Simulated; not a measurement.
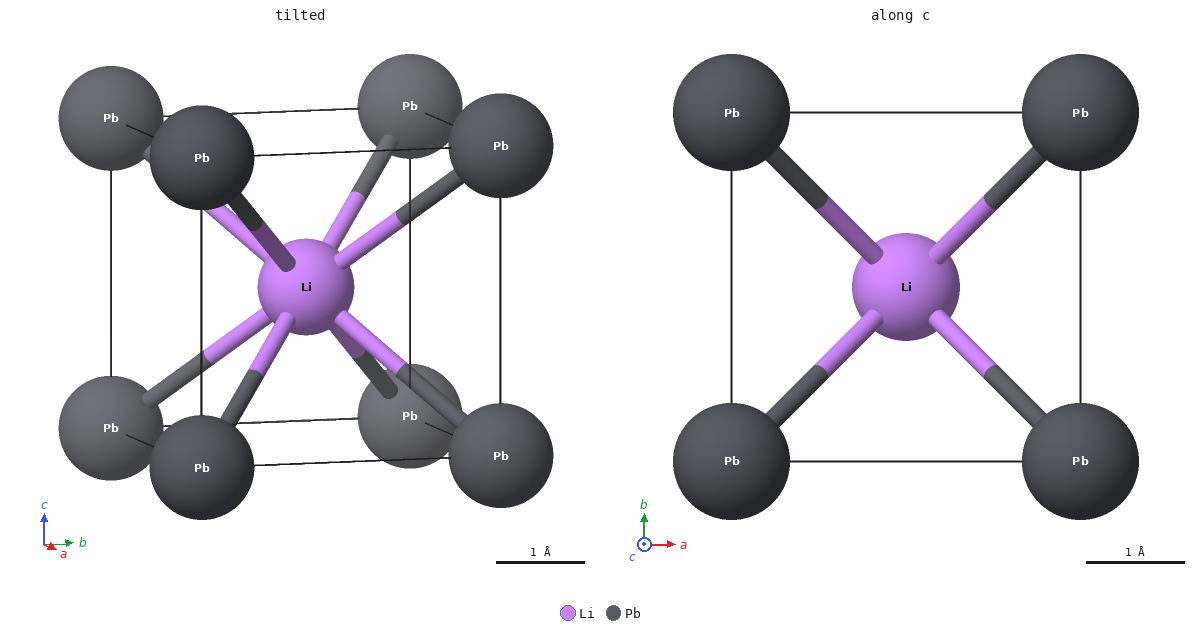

The crystal in a ball-and-stick representation, seen slightly off an axis and along the c axis. Thin lines show the conventional unit cell, with boundary atoms drawn in all their periodic places.

LiPb, caesium chloride (CsCl, B2) type, space group Pm-3m (No. 221), a = 3.575 Å, b = 3.575 Å, c = 3.575 Å, α = 90.00°, β = 90.00°, γ = 90.00°. It derives from a structure as deposited in the Crystallography Open Database. Earlier steps of the study may have refined or changed the cell and positions. It was the input of a calculation with the program.

This one geometry was computed with an electronic-structure code (DFT, plane waves, PAW) at four levels of theory: LDA, r2SCAN, PBE with spin-orbit coupling and PBE.

> Which level gives the highest pressure at this volume, and what does that say about its equilibrium volume?

Highest: PBE with spin-orbit coupling (0.0 GPa) and PBE (0.0 GPa), which points to the largest equilibrium volume. Lowest, with the smallest volume: LDA (-3.1 GPa). Levels within 0.5 GPa of each other can't be told apart.

> How does the band gap change with the level of theory?

All levels give a metal.

> Collect the results in a table.

| level | cutoff (eV) | k-mesh of the run's cell | gap (eV) | pressure (GPa) |
| --- | --- | --- | --- | --- |
| LDA | 420 | 12×12×12 | metal | -3.1 |
| r2SCAN | 500 | 12×12×12 | metal | -0.9 |
| PBE with spin-orbit coupling | 420 | 12×12×12 | metal | 0.0 |
| PBE | 420 | 12×12×12 | metal | 0.0 |

Gaps are taken on the k-mesh or band path of each run.

Wall times with 2 atoms in the input: PBE single point, 12 s; LDA single point, 12 s; PBE single point with spin-orbit coupling, 14 s; r2SCAN single point, 19 s. They ran on one thread of AMD EPYC 9R45 (Zen 5). Launch command: `dft run input.yaml --threads 1 --pin off --max-ram 2560MiB --backend cpu --events-out ev --progress --plain --runs-dir out`. Each time covers all that its run computed. The hosts were shared with other jobs. The program was a development build.
